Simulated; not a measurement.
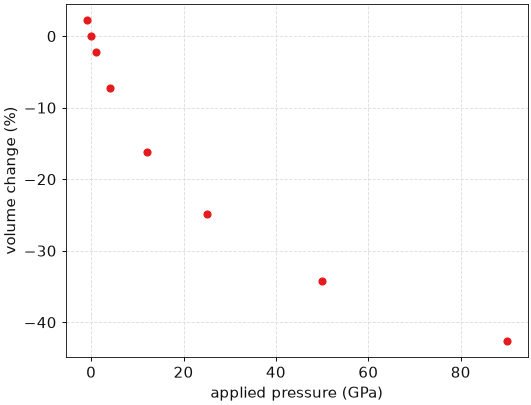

The plot gives the computed volume change against applied pressure.

Method: volume, enthalpy and cell of a crystal along a series of hydrostatic pressures at zero temperature, keeping its symmetry; changes are against the given cell; the k mesh follows the cell and the gap; plane waves with PAW datasets, Γ-centred k mesh. Level: PBE, no spin polarisation.

> For which of these solids was it computed?
A. GaSb, F-43m (No. 216), 30.0 Å³/atom
B. ZrS₂, P-3m1 (No. 164), 26.5 Å³/atom
C. Si₂W, I4/mmm (No. 139), 13.7 Å³/atom

A, GaSb: volume change from −42.66 % to 2.32 %. The others give: ZrS₂, volume change from −42.23 % to 0.00 %; Si₂W, volume change from −21.73 % to 0.48 %.

For GaSb, limits of the calculation: a crossing between the sampled k points may be missed; the gap is small or closes, and spin-orbit coupling could change it; far from the equilibrium volume.

For Si₂W, limits of the calculation: far from the equilibrium volume.

For ZrS₂, limits of the calculation: a crossing between the sampled k points may be missed; narrow smearing for a metal; weakly bound, no dispersion correction.

Run times: 22 timed runs behind this (inputs of 2 to 3 atoms) took 1.4 to 79 s of wall time each (median 45 s), on 1 to 4 threads of various Intel Xeon processors. Launch command of the longest: `dft run input.yaml --threads 1 --pin off --max-ram 2560MiB --backend cpu --events-out ev --progress --plain --runs-dir out`. The hosts were shared, and the program was a development build.
